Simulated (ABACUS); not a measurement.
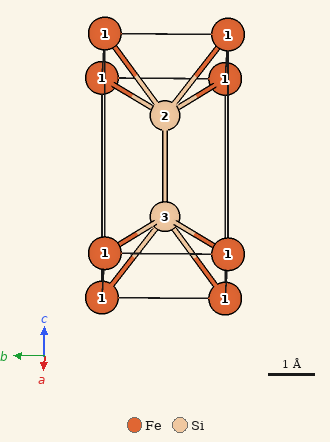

Fig. 1: The input geometry (ball-and-stick view of the cell of the calculation, seen at an oblique angle; atoms are numbered from 1 in the order of the input). Near neighbours in the crystal (not all of them lie inside the picture): Fe has 8 Si at 2.35 Å; Si has 4 Fe at 2.35 Å and 1 Si at 2.36 Å.

# Geometry relaxation, with input and output: FeSi₂ (part 1 of 3)

System: FeSi₂ (P4/mmm, 3 atoms in the cell).
Method: Kohn-Sham DFT of a periodic cell, PBEsol, GBRV ultrasoft 1.5 PBE, spin-polarised (ABACUS 3.10.1).

The structure derives from an entry of the Crystallography Open Database.

The input:
```python
"""Relaxation by an ASE optimiser with ABACUS as a small file-based calculator."""
import re
import subprocess
import numpy as np
from ase.calculators.calculator import Calculator, all_changes
from ase.filters import FrechetCellFilter
from ase.io import read
from ase.optimize import FIRE
from ase.stress import full_3x3_to_voigt_6_stress
from ase.units import Bohr, GPa

atoms = read("FeSi2.cif")
atoms = atoms[(-atoms.numbers).argsort(kind="stable")]  # ABACUS lists atoms element by element
pseudo = {'Fe': 'fe_pbe_v1.5.uspp.F.UPF', 'Si': 'si_pbe_v1.uspp.F.UPF'}
orbital = {}
magmoms = [3.0, 0.0, 0.0]
kmesh = [8, 8, 4]
params = {
    'suffix': 'FeSi2',
    'calculation': 'scf',
    'basis_type': 'pw',
    'pseudo_dir': './',
    'symmetry': 1,
    'dft_functional': 'pbesol',
    'ecutwfc': 40,
    'pseudo_rcut': 10,
    'nspin': 2,
    'nbands': 18,
    'ks_solver': 'dav',
    'smearing_method': 'fd',
    'smearing_sigma': 0.00367493,
    'scf_thr': 1e-08,
    'scf_nmax': 100,
    'mixing_type': 'broyden',
    'mixing_beta': 0.4,
    'cal_force': 1,
    'cal_stress': 1,
    'ecutrho': 320,
    'kpar': 4,
}


def write_input(atoms):
    symbols = atoms.get_chemical_symbols()
    elements = list(dict.fromkeys(symbols))
    lines = ["ATOMIC_SPECIES"] + [f"{e} {atoms.get_masses()[symbols.index(e)]:.4f} {pseudo[e]}" for e in elements]
    if orbital:
        lines += ["", "NUMERICAL_ORBITAL"] + [orbital[e] for e in elements]
    lines += ["", "LATTICE_CONSTANT", f"{1 / Bohr:.10f}", "", "LATTICE_VECTORS"]
    lines += [" ".join(f"{x:.10f}" for x in v) for v in atoms.cell]
    lines += ["", "ATOMIC_POSITIONS", "Direct"]
    for e in elements:
        lines += ["", e, "0.0", str(symbols.count(e))]
        for i, p in enumerate(atoms.get_scaled_positions(wrap=False)):
            if symbols[i] == e:
                mag = "" if magmoms is None else " mag " + " ".join(str(x) for x in (magmoms[i] if isinstance(magmoms[i], list) else [magmoms[i]]))
                lines.append(" ".join(f"{x:.10f}" for x in p) + " 1 1 1" + mag)
    open("STRU", "w").write("\n".join(lines) + "\n")
    open("KPT", "w").write("K_POINTS\n0\nGamma\n%d %d %d 0 0 0\n" % tuple(kmesh))
    open("INPUT", "w").write("INPUT_PARAMETERS\n" + "".join(f"{k:<20s}{v}\n" for k, v in params.items()))


class Abacus(Calculator):
    implemented_properties = ["energy", "free_energy", "forces", "stress"]

    def calculate(self, atoms=None, properties=("energy",), system_changes=all_changes):
        super().calculate(atoms, properties, system_changes)
        write_input(self.atoms)
        subprocess.run(['mpirun', '-np', '4', 'abacus'], check=True)
        log = open("OUT.FeSi2/running_scf.log").read()
        if "charge density convergence is achieved" not in log:
            raise RuntimeError("SCF not converged")
        rows = lambda title, n: np.array([l.split()[-3:] for l in log.split(title)[-1].split("\n")[2:2 + n]], float)
        energy = float(re.findall(r"FINAL_ETOT_IS (\S+)", log)[-1])
        stress = -rows("TOTAL-STRESS", 3) / 10 * GPa  # ABACUS prints kbar, compression positive
        self.results = dict(energy=energy, free_energy=energy, forces=rows("TOTAL-FORCE", len(self.atoms)), stress=full_3x3_to_voigt_6_stress(stress))


atoms.calc = Abacus()
opt = FIRE(FrechetCellFilter(atoms), logfile="opt.log", trajectory="relax.traj")
print("optimiser converged:", opt.run(fmax=0.01, steps=60))
```

File FeSi2.cif:
```
data_FeSi2
_cell_length_a 2.68400000
_cell_length_b 2.68400000
_cell_length_c 5.12800000
_cell_angle_alpha 90.00000000
_cell_angle_beta 90.00000000
_cell_angle_gamma 90.00000000
_space_group_name_H-M_alt 'P1'
_space_group_name_Hall 'P 1'
_space_group_IT_number 1
loop_
_space_group_symop_operation_xyz
'x,y,z'
loop_
_atom_site_label
_atom_site_type_symbol
_atom_site_symmetry_multiplicity
_atom_site_Wyckoff_symbol
_atom_site_fract_x
_atom_site_fract_y
_atom_site_fract_z
_atom_site_occupancy
Fe1 Fe 1 a 0.0000000000 0.0000000000 0.0000000000 1
Si1 Si 1 a 0.5000000000 0.5000000000 0.7300000000 1
Si2 Si 1 a 0.5000000000 0.5000000000 0.2700000000 1
```

File INPUT:
```
INPUT_PARAMETERS
suffix              FeSi2
calculation         scf
basis_type          pw
pseudo_dir          ./
symmetry            1
dft_functional      pbesol
ecutwfc             40
pseudo_rcut         10
nspin               2
nbands              18
ks_solver           dav
smearing_method     fd
smearing_sigma      0.00367493
scf_thr             1e-08
scf_nmax            100
mixing_type         broyden
mixing_beta         0.4
cal_force           1
cal_stress          1
ecutrho             320
kpar                4
```

File STRU:
```
ATOMIC_SPECIES
Fe 55.8450 fe_pbe_v1.5.uspp.F.UPF
Si 28.0850 si_pbe_v1.uspp.F.UPF

LATTICE_CONSTANT
1.8897261258

LATTICE_VECTORS
2.6775629389 0.0000000000 0.0000000000
0.0000000000 2.6775629389 0.0000000000
0.0000000000 0.0000000000 5.1131697942

ATOMIC_POSITIONS
Direct

Fe
0.0
1
0.0000000000 0.0000000000 0.0000000000 1 1 1 mag 3.0

Si
0.0
2
0.5000000000 0.5000000000 0.7281744317 1 1 1 mag 0.0
0.5000000000 0.5000000000 0.2718255683 1 1 1 mag 0.0
```

File KPT:
```
K_POINTS
0
Gamma
8 8 4 0 0 0
```

Launched with:
```bash
OMP_NUM_THREADS=1 python run_abacus.py > log
```

The program's output:
```
ABACUS v3.10.1

               Atomic-orbital Based Ab-initio Computation at UStc

 ------------------------------------------------------------------------------------

 READING GENERAL INFORMATION
                           global_out_dir = OUT.FeSi2/
                           global_in_card = INPUT
                               pseudo_dir = ./
                              orbital_dir =
                                    DSIZE = 4
                                    GSIZE = 1

 READING UNITCELL INFORMATION
                                    ntype = 2
                  lattice constant (Bohr) = 1.88973
              lattice constant (Angstrom) = 1

 READING ATOM TYPE 1
                               atom label = Fe
                      L=0, number of zeta = 1
                      L=1, number of zeta = 1
                      L=2, number of zeta = 1
             number of atom for this type = 1
               magnetization of element 1 = 3

 READING ATOM TYPE 2
                               atom label = Si
                      L=0, number of zeta = 1
                      L=1, number of zeta = 1
                      L=2, number of zeta = 1
             number of atom for this type = 2
               magnetization of element 2 = 0

                        TOTAL ATOM NUMBER = 3
DIRECT COORDINATES
    atom                   x                   y                   z     mag                  vx                  vy                  vz
taud_Fe1            0.0000000000        0.0000000000        0.0000000000  3.0000        0.0000000000        0.0000000000        0.0000000000
taud_Si1            0.5000000000        0.5000000000        0.7281744317  0.0000        0.0000000000        0.0000000000        0.0000000000
taud_Si2            0.5000000000        0.5000000000        0.2718255683  0.0000        0.0000000000        0.0000000000        0.0000000000

                          Volume (Bohr^3) = 247.381
                             Volume (A^3) = 36.658

 Lattice vectors: (Cartesian coordinate: in unit of a_0)
             +2.67756                  +0                  +0
                   +0            +2.67756                  +0
                   +0                  +0            +5.11317
 Reciprocal vectors: (Cartesian coordinate: in unit of 2 pi/a_0)
            +0.373474                  -0                  +0
                   -0           +0.373474                  -0
                   +0                  -0           +0.195573
 The esolver type has been set to : ksdft_pw

                PAO radial cut off (Bohr) = 10

 Read in pseudopotential file is fe_pbe_v1.5.uspp.F.UPF
                     pseudopotential type = US
          exchange-correlation functional = PBE
                 nonlocal core correction = 1
                        valence electrons = 16
                                     lmax = 2
                           number of zeta = 5
                     number of projectors = 6
                           L of projector = 0
                           L of projector = 0
                           L of projector = 1
                           L of projector = 1
                           L of projector = 2
                           L of projector = 2
 XC functional updated to : pbesol
          exchange-correlation functional = PBESOL
                PAO radial cut off (Bohr) = 10

 Read in pseudopotential file is si_pbe_v1.uspp.F.UPF
                     pseudopotential type = US
          exchange-correlation functional = PBE
                 nonlocal core correction = 1
                        valence electrons = 4
                                     lmax = 2
                           number of zeta = 2
                     number of projectors = 6
                           L of projector = 0
                           L of projector = 0
                           L of projector = 1
                           L of projector = 1
                           L of projector = 2
                           L of projector = 2
 XC functional updated to : pbesol
          exchange-correlation functional = PBESOL
     initial pseudo atomic orbital number = 21
 The readin total magnetization is 3

 SETUP THE ELECTRONS NUMBER
            electron number of element Fe = 16
      total electron number of element Fe = 16
            electron number of element Si = 4
      total electron number of element Si = 8
            AUTOSET number of electrons:  = 24
                           occupied bands = 12
                                   NBANDS = 18
                                   NLOCAL = 27

%%%%%%%%%%%%%%%%%%%%%%%%%%%%%%%%%%%%%%%%%%%%%%%%%%%%%%%%%%%%%%%%%%%%%%%%%%%%%%%%%%%%%%%%%%%%%%%%%%%%%%%%%%
 Warning: the number of valence electrons in pseudopotential > 8 for Fe: [Ar] 3d6 4s2
 Pseudopotentials with additional electrons can yield (more) accurate outcomes, but may be less efficient.
 If you're confident that your chosen pseudopotential is appropriate, you can safely ignore this warning.
%%%%%%%%%%%%%%%%%%%%%%%%%%%%%%%%%%%%%%%%%%%%%%%%%%%%%%%%%%%%%%%%%%%%%%%%%%%%%%%%%%%%%%%%%%%%%%%%%%%%%%%%%%

 SETUP THE PLANE WAVE BASIS
 energy cutoff for charge/potential (unit:Ry) = 160
            fft grid for charge/potential = [ 24, 24, 40 ]
                        fft grid division = [ 1, 1, 1 ]
        big fft grid for charge/potential = [ 30, 30, 60 ]
                                     nbxx = 54000
                                     nrxx = 23040

 SETUP PLANE WAVES FOR CHARGE/POTENTIAL
                    number of plane waves = 8427
                         number of sticks = 325

 PARALLEL PW FOR CHARGE/POTENTIAL
     PROC   COLUMNS(POT)             PW
        1            325           8427
 --------------- sum -------------------
        1            325           8427
                            number of |g| = 636
                                  max |g| = 14.4709
                                  min |g| = 0

 energy cutoff for dense charge/potential (unit:Ry) = 320
      fft grid for dense charge/potential = [ 30, 30, 60 ]
                                     nrxx = 54000

 SETUP PLANE WAVES FOR dense CHARGE/POTENTIAL
                    number of plane waves = 23999
                         number of sticks = 657

 PARALLEL PW FOR dense CHARGE/POTENTIAL
     PROC   COLUMNS(POT)             PW
        1            657          23999
 --------------- sum -------------------
        1            657          23999
                            number of |g| = 1614
                                  max |g| = 28.9382
                                  min |g| = 0

----------- Double Check Mixing Parameters Begin ------------
mixing_type: broyden
mixing_beta: 0.4
mixing_gg0: 1
mixing_gg0_min: 0.1
mixing_beta_mag: 1.6
mixing_gg0_mag: 0
mixing_ndim: 8
----------- Double Check Mixing Parameters End ------------

 LATTICE VECTORS: (CARTESIAN COORDINATE: IN UNIT OF A0)
             +2.67756                  +0                  +0
                   +0            +2.67756                  +0
                   +0                  +0            +5.11317
                       right hand lattice = 1
                                   NORM_A = 2.67756
                                   NORM_B = 2.67756
                                   NORM_C = 5.11317
                           ALPHA (DEGREE) = 90
                           BETA  (DEGREE) = 90
                           GAMMA (DEGREE) = 90

 The lattice vectors have been changed (STRU_SIMPLE.cif)

(for optimal symmetric configuration:)
                             BRAVAIS TYPE = 5
                     BRAVAIS LATTICE NAME = 05. Tetrogonal P (simple)
                                    ibrav = 5
                                    IBRAV = 5
                                  BRAVAIS = SIMPLE TETROGONAL CELL
                       LATTICE CONSTANT A = 2.67756
                                C/A RATIO = 1.90964
Original cell was already a primitive cell.
                        ROTATION MATRICES = 16
              PURE POINT GROUP OPERATIONS = 16
                   SPACE GROUP OPERATIONS = 16
                              POINT GROUP = D_4h
               POINT GROUP IN SPACE GROUP = D_4h

 SETUP K-POINTS
                                    nspin = 2
                   Input type of k points = Monkhorst-Pack(Gamma)
                                   nkstot = 256
                       right hand lattice = 1
(for reciprocal lattice: )
                             BRAVAIS TYPE = 5
                     BRAVAIS LATTICE NAME = 05. Tetrogonal P (simple)
                                    ibrav = 5
                       right hand lattice = 1
(for k-lattice: )
                             BRAVAIS TYPE = 5
                     BRAVAIS LATTICE NAME = 05. Tetrogonal P (simple)
                                    ibrav = 5
                       right hand lattice = 1
                        ROTATION MATRICES = 16
                               nkstot_ibz = 45
K-POINTS REDUCTION ACCORDING TO SYMMETRY
     IBZ    DIRECT_X    DIRECT_Y    DIRECT_Z  WEIGHT  ibz2bz
       1  0.00000000  0.00000000  0.00000000  0.0039       0
       2  0.12500000  0.00000000  0.00000000  0.0156       1
       3  0.25000000  0.00000000  0.00000000  0.0156       2
       4  0.37500000  0.00000000  0.00000000  0.0156       3
       5  0.50000000  0.00000000  0.00000000  0.0078       4
       6  0.12500000  0.12500000  0.00000000  0.0156       9
       7  0.25000000  0.12500000  0.00000000  0.0312      10
       8  0.37500000  0.12500000  0.00000000  0.0312      11
       9  0.50000000  0.12500000  0.00000000  0.0156      12
      10  0.25000000  0.25000000  0.00000000  0.0156      18
      11  0.37500000  0.25000000  0.00000000  0.0312      19
      12  0.50000000  0.25000000  0.00000000  0.0156      20
      13  0.37500000  0.37500000  0.00000000  0.0156      27
      14  0.50000000  0.37500000  0.00000000  0.0156      28
      15  0.50000000  0.50000000  0.00000000  0.0039      36
      16  0.00000000  0.00000000  0.25000000  0.0078      64
      17  0.12500000  0.00000000  0.25000000  0.0312      65
      18  0.25000000  0.00000000  0.25000000  0.0312      66
      19  0.37500000  0.00000000  0.25000000  0.0312      67
      20  0.50000000  0.00000000  0.25000000  0.0156      68
      21  0.12500000  0.12500000  0.25000000  0.0312      73
      22  0.25000000  0.12500000  0.25000000  0.0625      74
      23  0.37500000  0.12500000  0.25000000  0.0625      75
      24  0.50000000  0.12500000  0.25000000  0.0312      76
      25  0.25000000  0.25000000  0.25000000  0.0312      82
      26  0.37500000  0.25000000  0.25000000  0.0625      83
      27  0.50000000  0.25000000  0.25000000  0.0312      84
      28  0.37500000  0.37500000  0.25000000  0.0312      91
      29  0.50000000  0.37500000  0.25000000  0.0312      92
      30  0.50000000  0.50000000  0.25000000  0.0078     100
[... 15 further k points ...]

                               nkstot now = 45
[... K-POINTS DIRECT COORDINATES: 45 rows ...]
```
